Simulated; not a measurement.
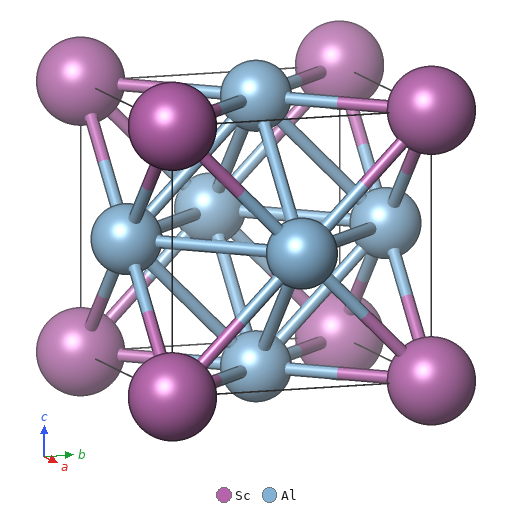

System: ScAl₃, space group Pm-3m (No. 221). The picture shows the conventional cell.

Starting cell:
```
CELL_PARAMETERS angstrom
4.07130 0.00000 0.00000
0.00000 4.07130 0.00000
0.00000 0.00000 4.07130
ATOMIC_POSITIONS crystal
Sc 0.00000 0.00000 0.00000
Al 0.50000 0.00000 0.50000
Al 0.00000 0.50000 0.50000
Al 0.50000 0.50000 0.00000
```

How it was computed, with an electronic-structure code: third-order Birch-Murnaghan fit to density functional energies at scaled volumes of the given relaxed cell, shape and atoms relaxed at each volume (as far as symmetry leaves them free); energies count from the fitted minimum; plane waves with PAW datasets, Γ-centred k mesh. Level: PBEsol, no spin polarisation.

- wave cutoff: 420 eV
- k mesh: 10×10×10
- occupations: Gaussian
- smearing width: 0.1 eV

Predict the energy above the minimum and pressure against volume. The volume takes the values 14.846, 15.353, 15.859, 16.365, 16.871, 17.377, 17.883, 18.558 Å³/atom.

A third-order Birch–Murnaghan fit gives V0 = 16.86 Å³/atom, B0 = 91.6 GPa and B′ = 4.1. The energy above the minimum is 85.5 meV/atom at volume 14.846 Å³/atom and 41.4 meV/atom at 18.558 Å³/atom; the lowest computed point is at volume 16.871 Å³/atom (0.0 meV/atom), in a single well. The pressure falls from 15.13 GPa at volume 14.846 Å³/atom to −7.15 GPa at 18.558 Å³/atom, and changes sign near 16.87 Å³/atom. The solid is metallic at every point.

```csv
volume (Å³/atom),energy above the minimum (meV/atom),pressure (GPa)
14.846,85.5,15.13
15.353,45.4,10.44
15.859,19.0,6.41
16.365,4.4,2.95
16.871,0.0,-0.02
17.377,4.3,-2.57
17.883,16.0,-4.74
18.558,41.4,-7.15
```

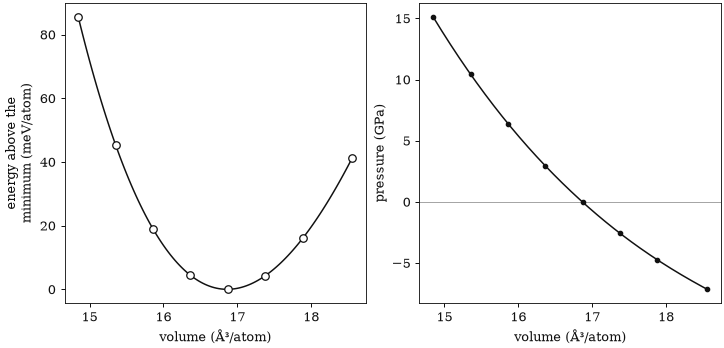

Wall time of the runs with 4 atoms in the input, where recorded: PBEsol single point (7 runs), 2.3 to 3 s each on one thread of Arm Neoverse V2; PBEsol cell relaxation, 11 s on one thread of Intel Xeon Platinum 8488C (Sapphire Rapids). Launch command of the longest: `dft run input.yaml --threads 1 --pin off --max-ram 4096MiB --backend cpu --events-out ev --progress --plain --runs-dir out`. Each time covers all that its run computed. The hosts were shared, and the program was a development build.
